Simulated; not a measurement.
# Energy of HfTe2 along an even scaling of the cell

System: HfTe2 (3 atoms in the cell).
Method: Kohn-Sham DFT of a periodic cell, LDA, built-in PAW, no spin polarisation.

The 6 runs differ only in the geometry, by an even scaling of the cell at fixed fractional positions. The structure derives from a Materials Project entry.

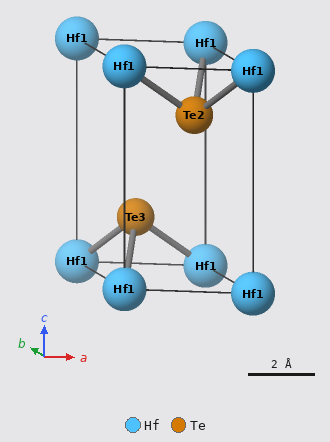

Figure 1. The structure of run 4 (ball-and-stick view of the cell of the calculation, seen slightly off an axis; atoms are numbered from 1 in the order of the input). An atom can appear more than once, as a periodic image.

### Input of run 4
```yaml
crystal:
  lattice:
    - [3.9924001523, 0.0, 0.0]
    - [-1.9962000762, 3.457519954, 0.0]
    - [0.0, 0.0, 7.03236271]
  atoms:
    - { symbol: Hf, position: [0.0, 0.0, 0.0] }
    - { symbol: Te, position: [0.6666666667, 0.3333333333, 0.75269935] }
    - { symbol: Te, position: [0.3333333333, 0.6666666667, 0.24730065] }
hamiltonian:
  xc: lda
  pseudopotentials: { kind: paw }
kpoints:
  mp_grid: { grid: [8, 8, 4] }
scf:
  occupations: { method: fermi_dirac, width: 0.05 }
output:
  forces: true
  stress: true
  eigenvalues: true
```

Command:
```bash
dft run input.yaml --threads 2 --pin off --max-ram 5632MiB --backend cpu --events-out ev --progress --plain --runs-dir out
```

Run 3 differs from it as follows:
```diff
-    - [3.9924001523, 0.0, 0.0]
-    - [-1.9962000762, 3.457519954, 0.0]
-    - [0.0, 0.0, 7.03236271]
+    - [3.965604713, 0.0, 0.0]
+    - [-1.9828023566, 3.4343144229, 0.0]
+    - [0.0, 0.0, 6.9851642227]
```

### Results, with one run withheld

```csv
run,volume per atom (Å³),"free energy per atom, from the lowest run given (meV)",pressure (GPa)
1,30.416,0.00,−0.05
2,31.063,2.95,−1.39
3,31.711,?,?
4,32.358,23.78,−3.69
5,33.005,40.71,−4.68
6,33.652,61.42,−5.56
```

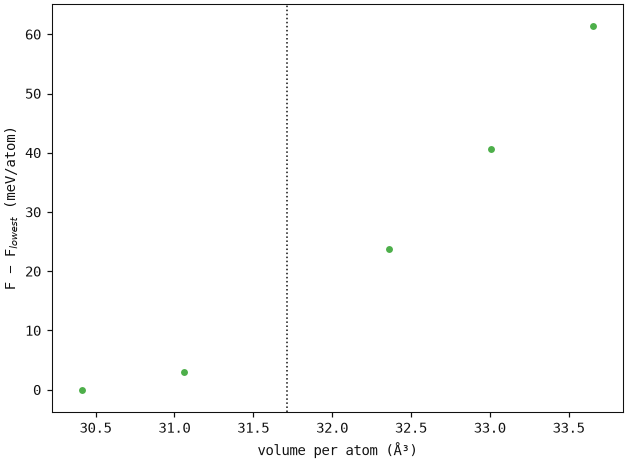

Figure 2. Free energy per atom of the runs given; the dotted line marks run 3.

Estimate the energy of run 3 from the others.

A cubic polynomial in V^(−2/3) (the Birch–Murnaghan form), fitted to the 5 runs given, misses them by under 0.01 meV per atom. With x = V^(−2/3) − 0.09909 Å⁻², it reads F = 17.359 − 9691.3 x + 1.357e+06 x² − 1.3053e+06 x³ (meV per atom). At run 3 it gives 11.05 meV per atom, and the run itself gives 11.04. The slope of the fit gives a pressure −dF/dV of −2.60 GPa there, and the run prints −2.60 GPa. The fit has no minimum inside this range.

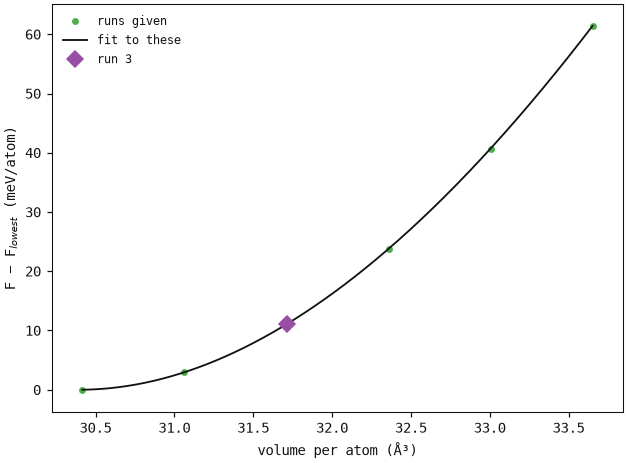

Figure 3. The fit and the withheld run.

### Output, shortened to warnings, some set-up lines, iterations and results (run 3)
```
Basis set: ecut = 420 eV, 1883 PW (Γ)
Symmetry: 12 space group operations
k-points: 35 of 256
Initial density: superposition of atomic densities (neutral atoms: chi_scale 0, normalization atom), corrected by the library's trained network
[...]
SCF iter   1: F=—  HF=-29133.592535 eV  |F-HF|=—  |Δ(HF+E_count)|=         —  Δρ=4.61e-3  dr2=1.77e-2  ethr=1.77e-3  ⟨swp⟩=6.2  Hψ=4795  notcnv=0
SCF iter   2: F=—  HF=-29133.591321 eV  |F-HF|=—  |Δ(HF+E_count)|=   1.21e-3  Δρ=2.05e-3  dr2=1.03e-2  ethr=3.06e-5  ⟨swp⟩=2.7  Hψ=2694  notcnv=0  defer=31
SCF iter   3: F=—  HF=-29133.588741 eV  |F-HF|=—  |Δ(HF+E_count)|=   2.58e-3  Δρ=8.77e-4  dr2=2.63e-3  ethr=1.78e-5  ⟨swp⟩=2.0  Hψ=2352  notcnv=0  defer=31
SCF iter   4: F=—  HF=-29133.588207 eV  |F-HF|=—  |Δ(HF+E_count)|=   5.34e-4  Δρ=2.78e-4  dr2=1.64e-4  ethr=4.54e-6  ⟨swp⟩=2.0  Hψ=1703  notcnv=0  defer=31
SCF iter   5: F=—  HF=-29133.588164 eV  |F-HF|=—  |Δ(HF+E_count)|=   4.29e-5  Δρ=5.04e-5  dr2=3.54e-6  ethr=2.82e-7  ⟨swp⟩=3.0  Hψ=2116  notcnv=0  defer=31
SCF iter   6: F=—  HF=-29133.588159 eV  |F-HF|=—  |Δ(HF+E_count)|=   5.76e-6  Δρ=1.41e-5  dr2=1.20e-7  ethr=6.10e-9  ⟨swp⟩=2.1  Hψ=1900  notcnv=0  defer=31
SCF iter   7: F=-29133.588159 eV  HF=-29133.588159 eV  |F-HF|=5.19e-8  |Δ(HF+E_count)|=   2.38e-8  Δρ=4.65e-6  dr2=3.97e-8  ethr=1.72e-10  ⟨swp⟩=9.2  Hψ=5231  notcnv=0
SCF 1 converged in 7 iterations: F = -29133.588159 eV  dr2 = 3.97e-8
SCF converged after 7 iterations
Free energy (F): -29133.588159 eV
Harris-Foulkes:  -29133.588159 eV  (|F-HF|=5.19e-8)
Internal energy: -29133.581570 eV  (E = F + TS)
E sigma→0 (E₀):  -29133.584864 eV
Entropy (-TS):   -0.006588 eV (-2.196 meV/atom)
Fermi energy:    10.114331 eV
--- Per-component energies (eV) ---
  E_band       = -706.602392
  E_kinetic    = 785.105583
  E_local      = -10646.006705  (includes V_loc(G=0)·N_el)
  E_nonlocal   = -1841.973876
  E_hartree    = 5410.005078
  E_xc         = -544.313431
  E_vxc        = -475.177154  (∫ρ·V_xc dr)
  E_paw        = -15705.221072  (= ΣΔE_a)
  E_vpaw       = 651.447581  (= ΣTr[D̂ρ^β])
  E_aug_tail   = -0.000442  (compensation charges beyond the density's cutoff)
  E_ewald      = -6594.991270
  E_core_change = 3.814565  (= ΣΔE_core)
  E_smearing   = -0.006588  (= −TS)
  E_closure    = 0.000000  (closes the sum)
  Σ components = -29133.588159   (vs F -29133.588159, Δ=0.00e0)
--- Forces (eV/Å), atoms counted from 1 ---
  atom   1  Hf    -0.00000000    -0.00000000    -0.00000000
  atom   2  Te     0.00000000    -0.00000000     0.01237794
  atom   3  Te    -0.00000000     0.00000000    -0.01237794
  max |Σ_I F_I| component: 1.16e-18 eV/Å
--- Stress (GPa, compression-positive) ---
       -2.986240       0.000000      -0.000000
        0.000000      -2.986240      -0.000000
       -0.000000      -0.000000      -1.823397
  P = ⅓ Tr σ = -2.5986 GPa (-25.986 kbar)
```

Notes: Spin–orbit coupling is left out, which matters for Hf.
